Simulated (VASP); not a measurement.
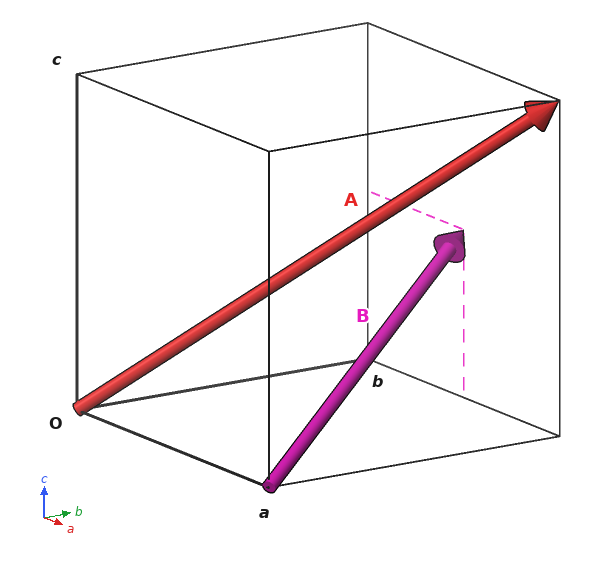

Each arrow starts at a corner of the unit cell and ends on its surface; where a tip isn't a corner, dashed lines run from it parallel to the axes. Crystal: TbCd, an entry of the Crystallography Open Database, as set up for an electronic-structure calculation. Geometry calculated from the standardised cell; symmetry tolerance 0.002 Å.

a = 3.734 Å, b = 3.734 Å, c = 3.734 Å, α = 90.00°, β = 90.00°, γ = 90.00°.

### Give [uvw] of each arrow.

Arrow A runs from (0, 0, 0) to (1, 1, 1), so [1 1 1]; Arrow B runs from (1, 0, 0) to (1/2, 1, 1/2), so [−1 2 1].

### How long is the vector ua + vb + wc in each case, and what angles do the directions make?

A 6.467 Å; B 9.146 Å. A–B: 61.9°.

Time and hardware: the PBE single point behind this (2 atoms in its input) took 96 s on one MPI rank of Intel Xeon Platinum 8488C (Sapphire Rapids). Command: `mpirun -np 1 vasp_std > vasp.out`. The host was shared, so the time is rough.
